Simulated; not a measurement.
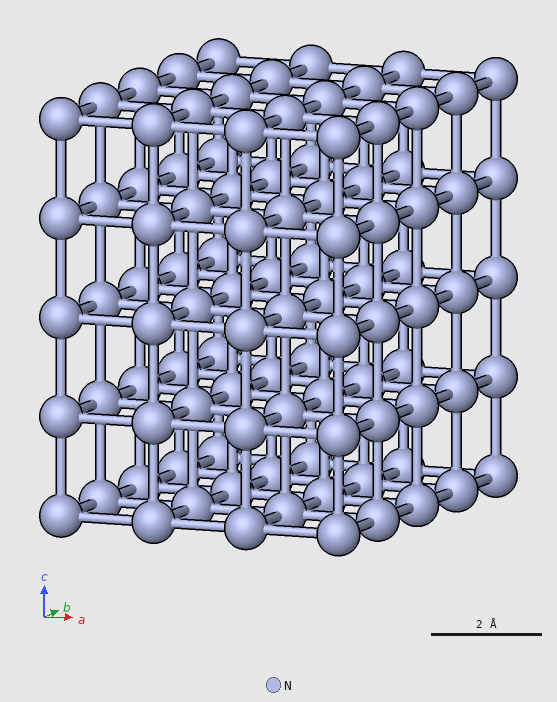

Figure 1. The input geometry (ball-and-stick view of the cell of the calculation, repeated 3 × 4 × 4, seen slightly off an axis). An atom can appear more than once, as a periodic image. Near neighbours in the periodic cell (some may lie outside the picture): N has 6 N at 1.84 Å.

**Geometry relaxation, with input and output: N**

- system: N (1 atom in the cell)
- method: DFT PBEsol, scalar-relativistic, plane waves, PAW, no spin polarisation

The structure was made by swapping elements on the sites of another compound; it need not be a known phase. It belongs to a series of runs on one base structure; here: P -> N on all its sites, cell and atoms relaxed.

### Input file
```yaml
crystal:
  lattice:
    - [1.8353436138, 0.0, 0.0]
    - [0.0, 1.8353436138, 0.0]
    - [0.0, 0.0, 1.8353444833]
  atoms:
    - { symbol: "N", position: [0.0, 0.0, 0.0] }
basis:
  ecutwfc: 420
kpoints:
  mp_grid: { grid: [22, 22, 22] }
hamiltonian:
  xc: pbesol
scf:
  occupations: { method: gaussian, width: 0.1 }
output:
  forces: true
  stress: true
  eigenvalues: true
relax:
  adjacent_minimum: "off"
  f_tol: 0.01
  max_steps: 60
  cell: { stress_tol: 0.1 }
```

Run as:
```bash
dft run input.yaml --threads 1 --pin off --max-ram 2560MiB --backend cpu --events-out ev --progress --plain --runs-dir out
```

### Log
```
Engine: dft, x86_64-unknown-linux-gnu
Pseudopotentials: kind: paw
Pseudopotential: N, paw, valence charge 5, recommended cutoff 420 eV (normal), N.paw
Functional definition: PBEsol
  exchange = pbesol_x
  correlation = pbesol_c
Crystal: 1 atoms, lattice volume = 6.182 Å³
Basis set: ecut = 420 eV, 123 PW (Γ), exchange–correlation on 30×30×30 points (8 copies of the dense FFT grid, shifted against one another)
Bands: 7, of which v1, the nominal top of the filled ones, is band 3 counted from 1 (2 counted from 0)
Symmetry: 48 space group operations
Space group: Pm-3m (ITA 221), of the structure as read, at distance tolerance 1.8e-5 Å
k-points: 364 of 10648
Non-local potential: N, projectors of the file, l = 0: 2, l = 1: 2, l = 2: 1
PAW form: soft (Blöchl's): semilocal exchange-correlation on the pseudo side does not see the compensation charge
PAW frozen core: N, regenerated for the run's functional, and the local potential with it (the file was generated under x = pbe(κ = 0.804, μ = 0.2195149727645171), c = pbe(β = 0.06672455060314922))
PAW one-centre angular grid: N, 110 points (default); XC on 64 Gauss nodes
Initial density: superposition of atomic densities (neutral atoms: chi_scale 0, normalization atom), corrected by the library's trained network
Initial wavefunctions: pseudopotential atomic-orbital guess
Functional: x = pbesol(κ = 0.804, μ = 0.12345679012345678), c = pbesol(β = 0.046)
SCF iter   1: F=—  HF=-375.487181 eV  |F-HF|=—  |Δ(HF+E_count)|=         —  Δρ=1.16e-2  dr2=4.94e-3  ethr=1.77e-3  ⟨swp⟩=5.0  Hψ=18187  notcnv=0
preconditioner: auto → none  [metal: Δε(μ)=0.018 eV  Ē_g=28.151 eV  σ=0.100 eV  W_gap=0.10  n_scr=0 (ndim 8)  ℏωp=33.4 eV  f_vac=0.000  D(μ)=0.43/eV (n_scr^D=6)]
SCF iter   2: F=—  HF=-375.485793 eV  |F-HF|=—  |Δ(HF+E_count)|=   1.39e-3  Δρ=4.12e-3  dr2=6.60e-4  ethr=9.88e-5  ⟨swp⟩=1.0  Hψ=5460  notcnv=0
SCF iter   3: F=—  HF=-375.485761 eV  |F-HF|=—  |Δ(HF+E_count)|=   3.24e-5  Δρ=4.34e-4  dr2=4.40e-6  ethr=1.32e-5  ⟨swp⟩=2.2  Hψ=3212  notcnv=0
SCF iter   4: F=—  HF=-375.485762 eV  |F-HF|=—  |Δ(HF+E_count)|=   1.06e-6  Δρ=2.00e-4  dr2=1.53e-6  ethr=8.80e-8  ⟨swp⟩=2.0  Hψ=3278  notcnv=0
iter 5 did not close the SCF: its close was put off for the readings that it lacked (scf_convergence_deferred on its scf_iter line)
SCF iter   5: F=-375.485761 eV  HF=-375.485761 eV  |F-HF|=2.59e-8  |Δ(HF+E_count)|=   5.66e-7  Δρ=3.45e-5  dr2=4.81e-8  ethr=3.06e-8  ⟨swp⟩=1.9  Hψ=3170  notcnv=0
SCF iter   6: F=-375.485761 eV  HF=-375.485761 eV  |F-HF|=2.23e-10  |Δ(HF+E_count)|=   1.65e-8  Δρ=3.15e-6  dr2=4.14e-10  ethr=9.63e-10  ⟨swp⟩=3.3  Hψ=9552  notcnv=0
SCF 1 converged in 6 iterations: F = -375.485761 eV  dr2 = 4.14e-10
  greatest PAW one-centre occupation: 0.833 electrons in one spin orbital (limit 2), on the N atom at site 0 (counted from 0), in its partial waves of l = 0
relax step   1: F+E_penalty+E_count = -375.48576111 eV  Δ(F+E_penalty+E_count) = +0.000e0 eV  max|allowed force component| = 0.000e0 eV/Å  Δτ_max = 0.0000 Å  P = -2.455 GPa  Ω = 6.182 Å³  (6 SCF iters, dr2 threshold 1.00e-7 eV, accepted)
Crystal: 1 atoms, lattice volume = 6.154 Å³
Initial density: handed on by an earlier stage of this run
Initial wavefunctions: those handed on with the density
iter 1 solved again at ethr=2.53e-7 eV; its pass at ethr=3.10e-3 eV (dr2=1.26e-5 eV) is discarded
SCF iter   1: F=—  HF=-375.486378 eV  |F-HF|=—  |Δ(HF+E_count)|=         —  Δρ=5.36e-4  dr2=1.25e-5  ethr=2.53e-7  ⟨swp⟩=1.1  Hψ=20946  notcnv=0
preconditioner: auto → none  [metal: Δε(μ)=0.021 eV  Ē_g=28.238 eV  σ=0.100 eV  W_gap=0.12  n_scr=0 (ndim 8)  ℏωp=33.5 eV  f_vac=0.000  D(μ)=0.42/eV (n_scr^D=6)]
SCF iter   2: F=—  HF=-375.486373 eV  |F-HF|=—  |Δ(HF+E_count)|=   5.16e-6  Δρ=1.99e-4  dr2=1.57e-6  ethr=2.51e-7  ⟨swp⟩=1.5  Hψ=3022  notcnv=0
SCF iter   3: F=-375.486373 eV  HF=-375.486373 eV  |F-HF|=2.11e-8  |Δ(HF+E_count)|=   1.34e-7  Δρ=4.20e-5  dr2=4.01e-8  ethr=2.00e-9  ⟨swp⟩=2.2  Hψ=8044  notcnv=0
SCF 2 converged in 3 iterations: F = -375.486373 eV  dr2 = 4.01e-8
  greatest PAW one-centre occupation: 0.832 electrons in one spin orbital (limit 2), on the N atom at site 0 (counted from 0), in its partial waves of l = 0
relax step   2: F+E_penalty+E_count = -375.48637332 eV  Δ(F+E_penalty+E_count) = -6.122e-4 eV  max|allowed force component| = 0.000e0 eV/Å  Δτ_max = 0.0000 Å  P = -1.401 GPa  Ω = 6.154 Å³  energy of the carried Pulay correction = +2.664e-4 eV  (3 SCF iters, dr2 threshold 1.00e-7 eV, accepted)
Crystal: 1 atoms, lattice volume = 6.116 Å³
iter 1 solved again at ethr=4.96e-7 eV; its pass at ethr=3.10e-3 eV (dr2=2.48e-5 eV) is discarded
SCF iter   1: F=—  HF=-375.486887 eV  |F-HF|=—  |Δ(HF+E_count)|=         —  Δρ=7.52e-4  dr2=2.46e-5  ethr=4.96e-7  ⟨swp⟩=1.0  Hψ=20911  notcnv=0
preconditioner: auto → none  [metal: Δε(μ)=0.031 eV  Ē_g=28.337 eV  σ=0.100 eV  W_gap=0.17  n_scr=0 (ndim 8)  ℏωp=33.6 eV  f_vac=0.000  D(μ)=0.40/eV (n_scr^D=6)]
SCF iter   2: F=—  HF=-375.486879 eV  |F-HF|=—  |Δ(HF+E_count)|=   8.07e-6  Δρ=2.84e-4  dr2=3.18e-6  ethr=4.92e-7  ⟨swp⟩=1.5  Hψ=2999  notcnv=0
SCF iter   3: F=-375.486880 eV  HF=-375.486880 eV  |F-HF|=4.06e-8  |Δ(HF+E_count)|=   3.03e-7  Δρ=5.86e-5  dr2=7.80e-8  ethr=2.00e-9  ⟨swp⟩=2.4  Hψ=8231  notcnv=0
SCF 3 converged in 3 iterations: F = -375.486880 eV  dr2 = 7.80e-8
relax step   3: F+E_penalty+E_count = -375.48687964 eV  Δ(F+E_penalty+E_count) = -5.063e-4 eV  max|allowed force component| = 0.000e0 eV/Å  Δτ_max = 0.0000 Å  P = +0.115 GPa  Ω = 6.116 Å³  energy of the carried Pulay correction = +6.183e-4 eV  (3 SCF iters, dr2 threshold 1.00e-7 eV, accepted)
Crystal: 1 atoms, lattice volume = 6.119 Å³
iter 1 solved again at ethr=2.68e-9 eV; its pass at ethr=3.10e-3 eV (dr2=1.34e-7 eV) is discarded
SCF iter   1: F=—  HF=-375.486858 eV  |F-HF|=—  |Δ(HF+E_count)|=         —  Δρ=7.08e-5  dr2=1.33e-7  ethr=2.68e-9  ⟨swp⟩=1.0  Hψ=20907  notcnv=0
preconditioner: auto → none  [metal: Δε(μ)=0.031 eV  Ē_g=28.329 eV  σ=0.100 eV  W_gap=0.17  n_scr=0 (ndim 8)  ℏωp=33.6 eV  f_vac=0.000  D(μ)=0.40/eV (n_scr^D=6)]
SCF iter   2: F=-375.486855 eV  HF=-375.486855 eV  |F-HF|=4.22e-9  |Δ(HF+E_count)|=   2.76e-6  Δρ=2.22e-5  dr2=1.17e-8  ethr=6.56e-10  ⟨swp⟩=2.7  Hψ=7991  notcnv=0
SCF 4 converged in 2 iterations: F = -375.486855 eV  dr2 = 1.17e-8
relax step   4: F+E_penalty+E_count = -375.48685536 eV  Δ(F+E_penalty+E_count) = +2.429e-5 eV  max|allowed force component| = 0.000e0 eV/Å  Δτ_max = 0.0000 Å  P = +0.001 GPa  Ω = 6.119 Å³  energy of the carried Pulay correction = +5.931e-4 eV  (2 SCF iters, dr2 threshold 3.28e-8 eV, accepted)
Initial wavefunctions: pseudopotential atomic-orbital guess (no wavefunctions were taken with the density)
iter 1 solved again at ethr=2.20e-7 eV; its pass at ethr=3.10e-3 eV (dr2=1.10e-5 eV) is discarded
SCF iter   1: F=—  HF=-375.486339 eV  |F-HF|=—  |Δ(HF+E_count)|=         —  Δρ=8.96e-5  dr2=9.04e-8  ethr=2.20e-7  ⟨swp⟩=2.1  Hψ=24902  notcnv=0
SCF iter   2: F=—  HF=-375.486337 eV  |F-HF|=—  |Δ(HF+E_count)|=   2.83e-6  Δρ=3.93e-5  dr2=1.25e-8  ethr=1.81e-9  ⟨swp⟩=2.0  Hψ=3412  notcnv=0
SCF iter   3: F=—  HF=-375.486337 eV  |F-HF|=—  |Δ(HF+E_count)|=   1.65e-8  Δρ=6.12e-6  dr2=3.27e-10  ethr=2.49e-10  ⟨swp⟩=2.0  Hψ=3457  notcnv=0
SCF iter   4: F=-375.486337 eV  HF=-375.486337 eV  |F-HF|=5.68e-13  |Δ(HF+E_count)|=  6.38e-10  Δρ=1.86e-7  dr2=5.59e-13  ethr=1.00e-12  ⟨swp⟩=4.0  Hψ=6310  notcnv=0
SCF 5 converged in 4 iterations: F = -375.486337 eV  dr2 = 5.59e-13
relax step   5: F+E_penalty+E_count = -375.48633655 eV  Δ(F+E_penalty+E_count) = +5.188e-4 eV  max|allowed force component| = 0.000e0 eV/Å  Δτ_max = 0.0000 Å  P = -0.085 GPa  Ω = 6.119 Å³  stress off target by 8.54e-2 GPa  SCF on the basis re-selected at this cell (its energy is not comparable with the rows above)  (4 SCF iters)
```

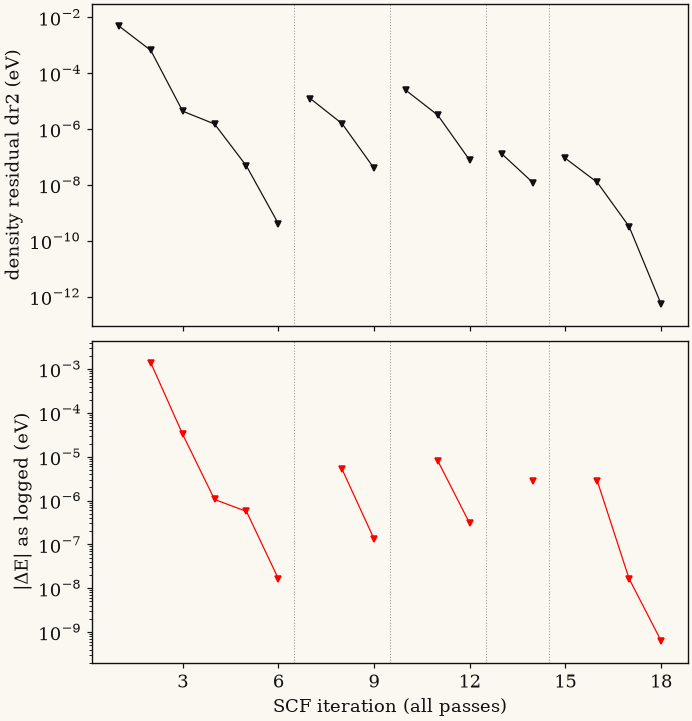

Figure 2. Convergence of the self-consistent field: density residual dr2 and size of the energy change against the SCF iteration. The dotted lines part the SCF passes of the relaxation: geometry steps, rejected trials and re-solves on a re-selected basis. The 5 passes take 2 to 6 iterations each, 18 in all.

```
basis re-selected at this cell: Δ(F+E_penalty+E_count) = +5.188e-4 eV, ΔP = -0.086 GPa vs the last step (what re-selecting the basis moved, of the pressure what is left beyond the Pulay correction that the steps carried, after the strain that the cell walked since its last selection, with what the two solves' SCF thresholds leave and, on support functions, any second-order correction that the steps lacked; it is no measure of the basis error at this ecutwfc). This SCF's stress stands 8.54e-2 GPa from its target on what of the cell is left free (relax.cell.stress_tol is 1.00e-1 GPa) and its largest allowed force component is 0.00e0 eV/Å (relax.f_tol is 1.00e-2 eV/Å): within both
SCF converged after 4 iterations
Free energy (F): -375.486337 eV
Harris-Foulkes:  -375.486337 eV  (|F-HF|=5.68e-13)
Internal energy: -375.484338 eV  (E = F + TS)
E sigma→0 (E₀):  -375.485337 eV
Entropy (-TS):   -0.001998 eV (-1.998 meV/atom)
Fermi energy:    12.015549 eV
--- Per-component energies (eV) ---
  E_band       = 14.594262
  E_kinetic    = 124.095575
  E_local      = -111.562519  (includes V_loc(G=0)·N_el)
  E_nonlocal   = 46.819634
  E_hartree    = 23.478818
  E_xc         = -58.460073
  E_vxc        = -74.620372  (∫ρ·V_xc dr)
  E_paw        = -120.665027  (= ΣΔE_a)
  E_vpaw       = -17.095768  (= ΣTr[D̂ρ^β])
  E_aug_tail   = 0.000079  (compensation charges beyond the density's cutoff)
  E_ewald      = -279.218925
  E_core_change = 0.028099  (= ΣΔE_core)
  E_smearing   = -0.001998  (= −TS)
  E_closure    = 0.000000  (closes the sum)
  Σ components = -375.486337   (vs F -375.486337, Δ=0.00e0)
--- Forces (eV/Å), atoms counted from 1 ---
  atom   1  N      0.00000000    -0.00000000    -0.00000000
  max |Σ_I F_I| component: 1.28e-33 eV/Å
--- Stress (GPa, compression-positive) ---
       -0.085447       0.000000      -0.000000
        0.000000      -0.085447       0.000000
       -0.000000       0.000000      -0.085447
  P = ⅓ Tr σ = -0.0854 GPa (-0.854 kbar)
--- Band table (eV; the first three rows and the last of 364) ---
  k-point 0: bands = ["-11.4803", "16.3547", "16.3547", "16.3547", "35.3012", "38.0194", "38.0194"]
  k-point 1: bands = ["-11.4064", "15.9654", "16.3915", "16.3915", "35.3549", "38.1033", "38.3914"]
  k-point 2: bands = ["-11.1851", "14.8941", "16.5014", "16.5014", "35.4864", "38.3546", "39.4259"]
  k-point 363: bands = ["8.4717", "8.5146", "8.5146", "8.5146", "30.6008", "30.6008", "30.6008"]
--- Relaxed structure (4 steps of the walk, 4 accepted, 1 SCFs on fresh bases) ---
  F+E_penalty+E_count = -375.48633655 eV   max|allowed force component| = 0.000e0 eV/Å   (the final SCF, on the basis selected at the relaxed cell)
  cell:  # Å, volume = 6.1188 Å³
    - [1.829034234615722, -9.529340870666012e-35, 3.109574389375224e-35]
    - [-3.109574389375224e-35, 1.829034234615722, 0.0]
    - [3.109574389375224e-35, 0.0, 1.829034234615722]
  atoms:
    - { symbol: N, position: [0.0, 0.0, 0.0] }
```

### Trajectory as extended XYZ (Å, eV, eV/Å), 5 frames, from step=1 to step=5
```
1
Lattice="1.8353 0.0000 0.0000 0.0000 1.8353 0.0000 0.0000 0.0000 1.8353" Properties=species:S:1:pos:R:3:forces:R:3 step=1 energy=-375.48576 pressure_GPa=-2.46
N     0.0000    0.0000    0.0000    0.0000   0.0000   0.0000
1
Lattice="1.8325 0.0000 0.0000 0.0000 1.8325 0.0000 0.0000 0.0000 1.8325" Properties=species:S:1:pos:R:3:forces:R:3 step=2 energy=-375.48637 pressure_GPa=-1.40
N     0.0000    0.0000    0.0000    0.0000   0.0000   0.0000
1
Lattice="1.8288 0.0000 0.0000 0.0000 1.8288 0.0000 0.0000 0.0000 1.8288" Properties=species:S:1:pos:R:3:forces:R:3 step=3 energy=-375.48688 pressure_GPa=0.11
N     0.0000    0.0000    0.0000    0.0000   0.0000   0.0000
1
Lattice="1.8290 0.0000 0.0000 0.0000 1.8290 0.0000 0.0000 0.0000 1.8290" Properties=species:S:1:pos:R:3:forces:R:3 step=4 energy=-375.48685 pressure_GPa=0.00
N     0.0000    0.0000    0.0000    0.0000   0.0000   0.0000
1
Lattice="1.8290 0.0000 0.0000 0.0000 1.8290 0.0000 0.0000 0.0000 1.8290" Properties=species:S:1:pos:R:3:forces:R:3 step=5 energy=-375.48634 pressure_GPa=-0.09
N     0.0000    0.0000    0.0000    0.0000   0.0000   0.0000
```

### Key numbers

```csv
quantity,value
outcome,converged
space group (tolerance 0.01 Å),Pm-3m (221)
electrons treated,5
free energy,−375.4863 eV
Fermi energy,12.016 eV
gap on the k-point mesh,none (metallic)
pressure,−0.09 GPa
final volume,6.12 Å³
largest force (length of the vector) at the end,under 0.001 eV/Å
final cell,"a = 1.829 Å, b = 1.829 Å, c = 1.829 Å, α = 90.00°, β = 90.00°, γ = 90.00°"
hardware,"1 thread of Intel Xeon @ 2.70GHz, 189 GiB of memory available, shared host"
wall time,8.6 s
peak memory,0.31 GiB
```

### Notes

The cell holds an odd number of electrons but the run has no spin polarisation.
